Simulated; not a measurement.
# Calculations on Li3Hg

### A change

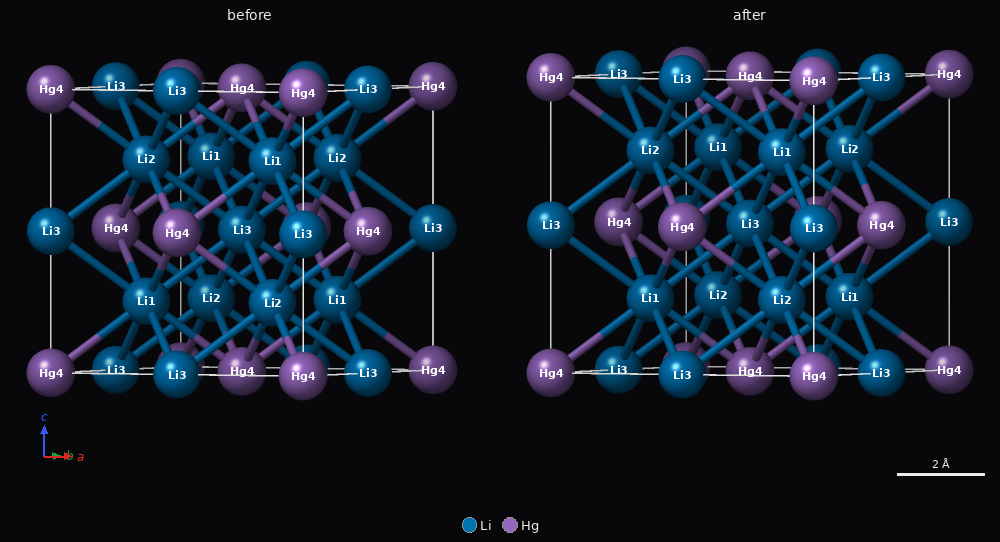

Left: a symmetric starting cell of Li₃Hg. Right: the same structure after one change, at the same scale. Style: ball-and-stick. Shown: the conventional cell (4 times the calculation's cell), from a free direction. Lengths and directions refer to the drawn axes.

Computed with an electronic-structure code, DFT PBE, scalar-relativistic, plane waves, PAW. Set-up: plane-wave cutoff 420 eV; k-point mesh 12 × 12 × 12; occupations gaussian; smearing width 0.1 eV; no spin polarisation.

Q: What was changed?

A: All lengths are scaled by +4.2 % (volume +13.2 %), the atoms keeping their fractional coordinates. No relaxation follows. The starting cell wasn't computed here and needn't be at equilibrium, so the pressure needn't be due to the change alone.

Q: What does the change do?

A: Near-neighbour distances before and after: Li–Li 2.841 → 2.961 Å, Hg–Li 2.841 → 2.961 Å. The space group stays Fm-3m (No. 225). The pressure is −2.6 GPa (not all of it need come from the change, since the unchanged cell can be under pressure at this level too). All forces vanish by symmetry.

### A change

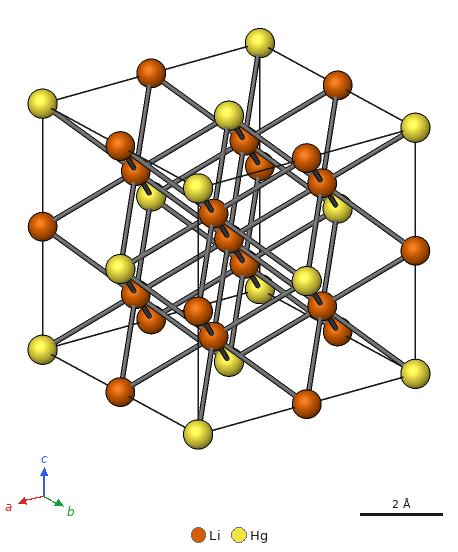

The starting point is a symmetric starting cell of Li3Hg. The picture is a ball-and-stick view of the conventional cell (4 times the calculation's cell), seen from a free direction. Lengths and directions refer to the drawn axes.

All numbers below come from DFT PBE, scalar-relativistic, plane waves, PAW. Set-up: plane-wave cutoff 420 eV; k-point mesh 12 × 12 × 12; occupations gaussian; smearing width 0.1 eV; no spin polarisation.

Change: All lengths are scaled by −4.0 % (volume −11.4 %), the atoms keeping their fractional coordinates. No relaxation follows. The starting cell wasn't computed here and needn't be at equilibrium, so the pressure needn't be due to the change alone.

Question: Predict the response.

Answer: Among the bonded contacts that change: Hg–Li 3.280 → 3.151 Å, Li–Li 2.841 → 2.729 Å, Hg–Li 2.841 → 2.729 Å. The space group stays Fm-3m (No. 225). The pressure is 3.6 GPa (not all of it need come from the change, since the unchanged cell can be under pressure at this level too). All forces vanish by symmetry.

The changed structure in the same view:

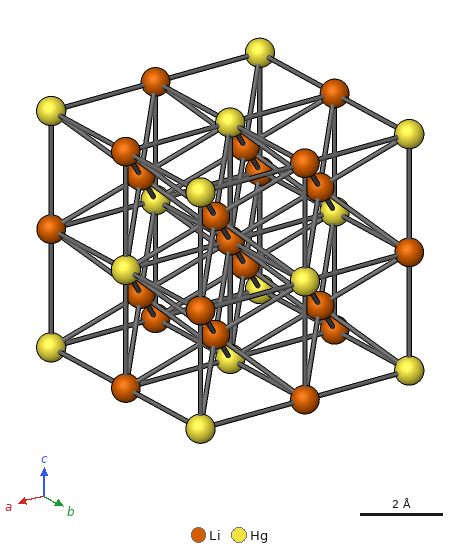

### Distortion

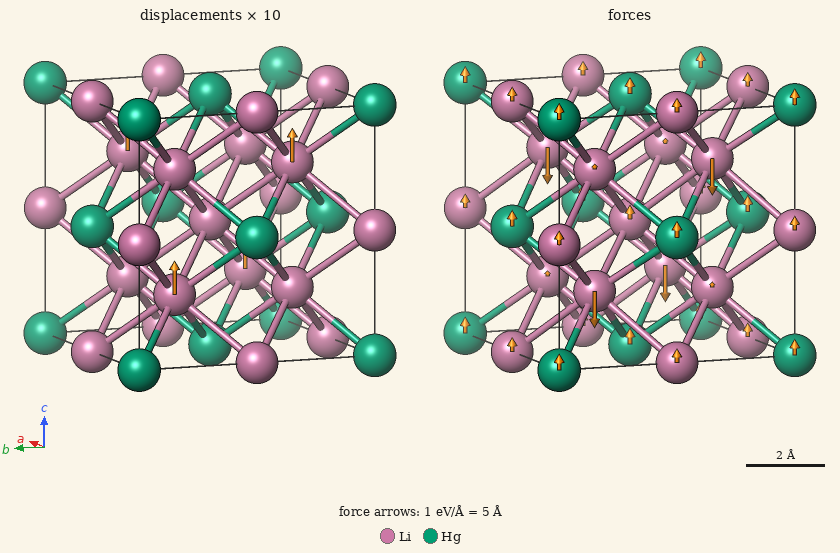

Left: a symmetric starting cell of Li$_{3}$Hg, with orange arrows for the displacements applied to it. Right: the displaced structure with the computed forces. The picture is a ball-and-stick view of the conventional cell (4 times the calculation's cell), seen from a free direction. Lengths and directions refer to the drawn axes.

These are results of an electronic-structure code, DFT PBE, scalar-relativistic, plane waves, PAW, not measurements. Set-up: plane-wave cutoff 420 eV; k-point mesh 10 × 10 × 10; occupations gaussian; smearing width 0.1 eV; no spin polarisation.

How do the forces relate to the distortion?

Answer. A single atom, Li, is moved by 0.09 Å along +c. No relaxation follows. The starting cell wasn't computed here and needn't be at equilibrium, so the pressure needn't be due to the change alone. The pressure is −0.2 GPa (not all of it need come from the change, since the unchanged cell can be under pressure at this level too). The largest force is 0.2 eV/Å, on a Li atom. The forces mostly point back along the displacements (cosine −0.85). Near-neighbour distances before and after: Li–Li 2.841 → 2.790 to 2.894 Å, Hg–Li 2.841 → 2.790 to 2.894 Å. The space group (tolerance 0.01 Å) goes from Fm-3m (No. 225) to Imm2 (No. 44).

Run times: 3 timed runs behind this (PBE single point; inputs of 4 atoms) took 3.7 to 23 s of wall time each, on one thread (processor not recorded). The program was a development build.
